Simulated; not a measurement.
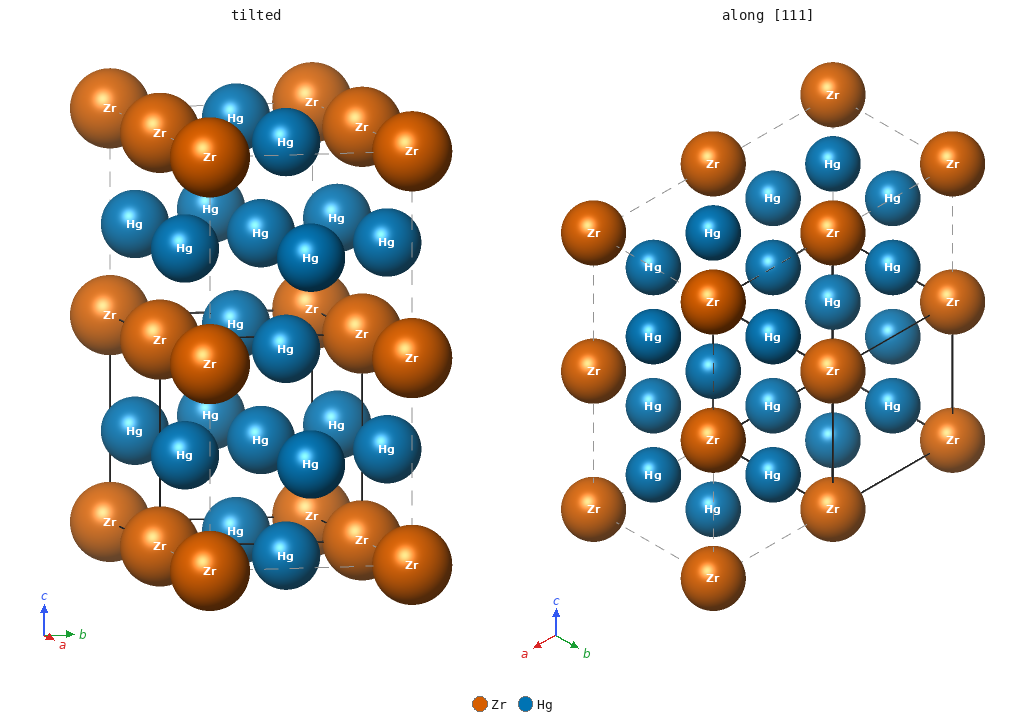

The image is a spheres-only drawing of a crystal, viewed slightly off an axis and along [111]. A 2×1×2 array of cells is drawn; the conventional unit cell has the solid edges. Cell: a = 4.547 Å, b = 4.547 Å, c = 4.547 Å, α = 90.00°, β = 90.00°, γ = 90.00°.

Summary of the structure:

It has the composition ZrHg₃. The lattice is primitive cubic and the space group Pm-3m (No. 221). Structure type: Cu₃Au (L1₂) type. Cell content 1 Zr, 3 Hg; Z = 1.

Source of the structure: a structure as deposited in the Crystallography Open Database. The cell was then strained or its atoms displaced on purpose. A calculation with the program used it as input.

At this level of theory the cell isn't at rest (stretched, at -9 GPa), so its distances can differ from those at equilibrium, the more so the softer the solid.

Timing: the PBEsol single point behind this (4 atoms in its input) took 15 s of wall time on one thread (processor not recorded). The program was a development build.
